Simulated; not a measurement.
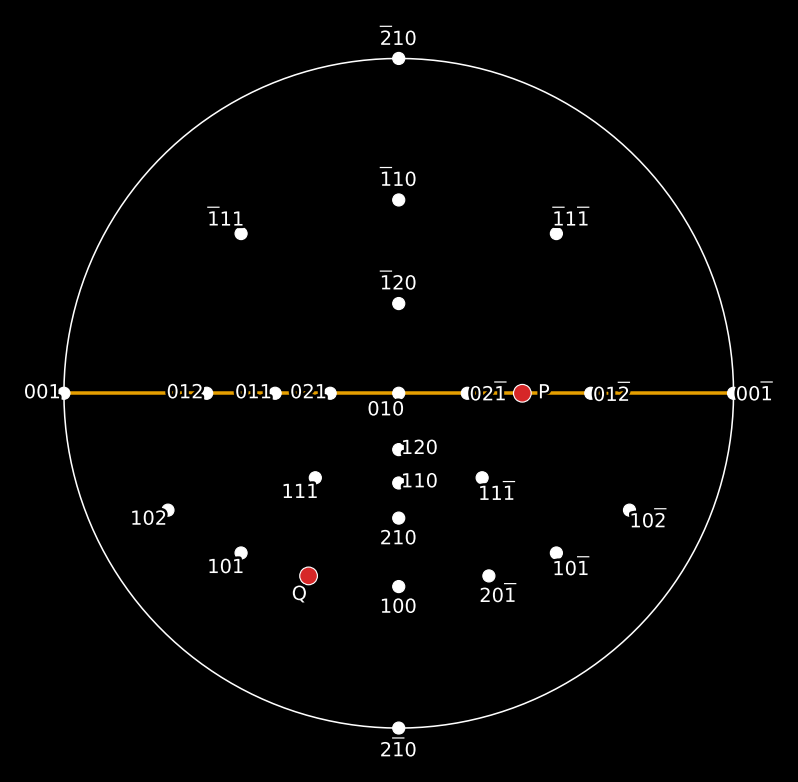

For HfS, the input geometry of an electronic-structure calculation (not necessarily at equilibrium): stereographic projection of plane normals (upper hemisphere) centred on (0 1 0). Symmetry computed with spglib at a tolerance of 0.002 Å; standard conventional cell.

a = 3.385 Å, b = 3.385 Å, c = 3.429 Å, α = 90.00°, β = 90.00°, γ = 120.00°.

Index the poles marked P, Q.

P is (0 1 −1), in four indices (0 1 −1 −1), 40.5° from the centre; Q is (2 0 1), in four indices (2 0 −2 1), 62.6° from the centre.

Which zone does the coloured great circle trace?

The zone [1 0 0]: its poles satisfy h = 0.

What is the angle between the normals of (−1 2 0) and (0 1 2), and what are their d_hkl = 1/|g|?

64.1°; d = 1.693 Å and 1.480 Å.

Cost: the PBE single point behind this (18 atoms in its input) took 3.8 s of wall time on 4 threads of Arm Neoverse V1, with a peak memory of 0.8 GiB. The host was shared, and the program was a development build.
